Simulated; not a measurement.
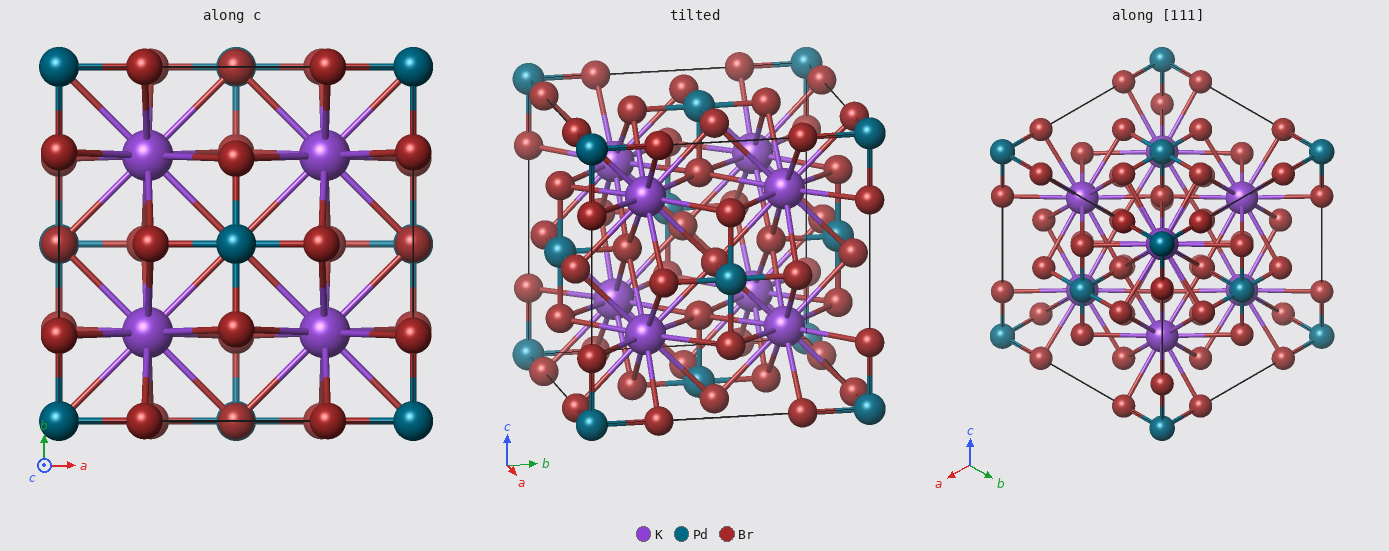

The crystal in a ball-and-stick representation, seen along the c axis, slightly off an axis and along [111]. Atoms at the boundary of the conventional unit cell (the box) are drawn once for each face, edge or corner they touch.

Cell: a = 10.313 Å, b = 10.313 Å, c = 10.313 Å, α = 90.00°, β = 90.00°, γ = 90.00°.

Bond cut-offs: Br–K up to 4.20 Å, Br–Pd up to 3.13 Å (cut-off distances).

The composition is K₂PdBr₆.

**Which of the Bravais lattices applies?**

Face-centred cubic.

**To which atoms is each K bonded?**

Twelve Br in a cuboctahedral arrangement at about 3.6 Å.

**What are the neighbours of Br?**

Each Br has four K and one Pd in a distorted square pyramidal arrangement (about 3.6 Å to K, 2.5 Å to Pd).

**What extended units do the bonds make?**

With all bonds counted the structure is a three-dimensional framework. Leaving out the bonds to K, what remains is separate PdBr6 groups.

Its origin is a structure listed in the Materials Project. Earlier steps of the study may have refined or changed the cell and positions. It was run through an electronic-structure code as a DFT input.

Time and hardware: the PBE single point behind this (9 atoms in its input) took 7.1 s of wall time on one thread of Arm Neoverse V1, with a peak memory of 0.48 GiB. The command was `dft run input.yaml --threads 1 --pin off --max-ram 2560MiB --backend cpu --events-out ev --progress --plain --runs-dir out`. The host was shared, so the time is rough. The program was a development build.
